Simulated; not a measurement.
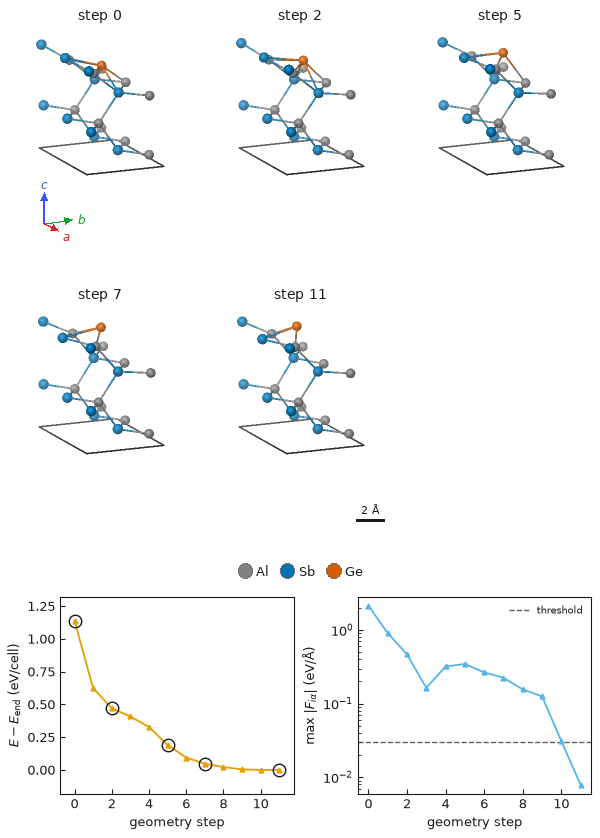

Frames of a constrained relaxation of a slab of composition Al8GeSb8 (cut from the F-43m phase), marked on the history of the run. Style: ball-and-stick. Shown: the cell of the calculation, outlined in the plane, without the vacuum (origin shifted), slightly off an axis.

Case: Ge put at a hollow Al-Sb-Al site. The slab is the (1 1 0) face of AlSb with Ge on it. 8 atoms are held fixed.

All numbers below come from an electronic-structure code, DFT PBEsol, scalar-relativistic, plane waves, PAW.

Input file:
```yaml
crystal:
  lattice:
    - [8.7078956299, 0.0, 0.0]
    - [0.0, 6.1574120498, 0.0]
    - [0.0, 0.0, 25.5309217224]
  atoms:
    - { symbol: Al, position: [0.5, 0.75, 0.3329296173] }
    - { symbol: Al, position: [0.0, 0.75, 0.3329296173] }
    - { symbol: Sb, position: [0.25, 0.5, 0.3329296173] }
    - { symbol: Sb, position: [0.75, 0.5, 0.3329296173] }
    - { symbol: Al, position: [0.75, 0.25, 0.4181977456] }
    - { symbol: Al, position: [0.25, 0.25, 0.4181977456] }
    - { symbol: Sb, position: [0.5, 0.0, 0.4181977456] }
    - { symbol: Sb, position: [0.0, 0.0, 0.4181977456] }
    - { symbol: Al, position: [0.0, 0.7562943869, 0.507512557] }
    - { symbol: Al, position: [0.5, 0.7562943869, 0.507512557] }
    - { symbol: Sb, position: [0.75, 0.5086618032, 0.5028833912] }
    - { symbol: Sb, position: [0.25, 0.5086618032, 0.5028833912] }
    - { symbol: Al, position: [0.25, 0.178050626, 0.5673250931] }
    - { symbol: Al, position: [0.75, 0.178050626, 0.5673250931] }
    - { symbol: Sb, position: [0.0, -0.029162476, 0.5982874726] }
    - { symbol: Sb, position: [0.5, -0.029162476, 0.5982874726] }
    - { symbol: Ge, position: [0.0, 0.4423129253, 0.564602829], spin: 2.0 }
basis:
  ecutwfc: 420
kpoints:
  mp_grid: { grid: [3, 5, 1] }
hamiltonian:
  xc: pbesol
scf:
  occupations: { method: gaussian, width: 0.05 }
output:
  forces: true
  eigenvalues: true
  populations: true
  write_density: true
  write_potential: true
  elf: true
  volumetric_format: npy
magnetization:
  spin_polarized: true
relax:
  adjacent_minimum: "off"
  f_tol: 0.03
  max_steps: 70
  constraints: [{ sites: [0, 1, 2, 3, 4, 5, 6, 7] }]
efield:
  axis: 3
  dipole_correction: true
  ramp_width: 0.04
```

Command:
```bash
dft run input.yaml --threads 4 --pin off --max-ram 10240MiB --backend cpu --events-out ev --progress --plain --runs-dir out
```

Describe the path.

Answer. The energy falls by 1.139 eV per cell of the calculation in 11 geometry steps. The largest force component left free by the constraints goes from 2.1 to 0.0079 eV/Å. Ge17 moves most: 1.47 Å at 15° to the normal (+c side). By element the largest moves are Ge 1.47 Å, Al 0.43 Å, Sb 0.26 Å. The cell doesn't change. Near-neighbour distances that change, for instance: Al9–Ge17 2.421 → 3.737 Å, Sb11–Ge17 2.718 → 3.781 Å, Sb15–Ge17 3.028 → 2.838 Å, Al13–Ge17 2.719 → 2.578 Å. Near contacts open: Al9–Ge17 (2.42 → 3.74 Å). Bond angles that change, for instance: Sb12–Al13–Ge17 61.2° → 91.9°, Al9–Sb15–Ge17 103.2° → 132.3°, Sb16–Al13–Ge17 162.9° → 145.6°. The program noted that the starting moments weren't kept. From step 0 to 2: Ge17 moves most (0.39 Å), energy −0.668 eV per cell of the calculation. From step 2 to 5: Ge17 moves most (0.58 Å), energy −0.281 eV per cell of the calculation. From step 5 to 7: Ge17 moves most (0.39 Å), energy −0.143 eV per cell of the calculation. From step 7 to 11: Ge17 moves most (0.35 Å), energy −46.8 meV per cell of the calculation.

Limits of the set-up: the periodic images lie only 6.2 Å apart, so the values are limited by the cell's size.

The PBEsol relaxation behind this (17 atoms in its input) took 18 min on 4 threads of Arm Neoverse V2, with a peak memory of 3.5 GiB. The host was shared with other jobs. The program was a development build.
